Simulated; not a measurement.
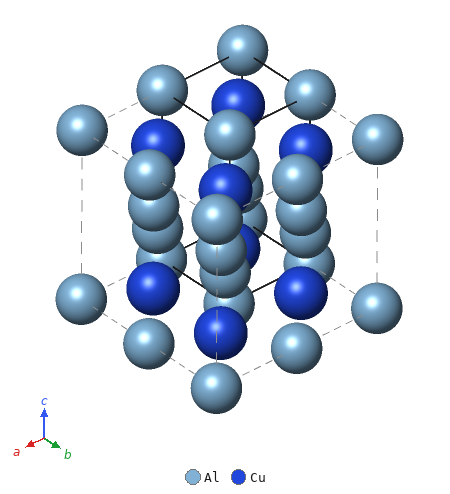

An orthographic spheres-only view of the structure, from a general direction. The structure is repeated 2×2×1 times; solid lines mark one conventional unit cell. Cell: a = 4.102 Å, b = 4.102 Å, c = 4.991 Å, α = 89.43°, β = 88.85°, γ = 60.00°.

Describe the arrangement of the atoms.

Composition: Al$_{3}$Cu$_{2}$. The structure has P-1 (No. 2) symmetry and a primitive triclinic lattice. Atoms per cell: 5 (3 Al, 2 Cu).

It derives from a structure listed in the Materials Project. Later steps of the study changed the cell or its atoms. It was set up as input for a calculation with the program.

Time and hardware: the r2SCAN relaxation behind this was stopped at its time limit after 6.4 min of wall time on one thread of AMD EPYC 7R43 (Zen 3). Shared host; development build.
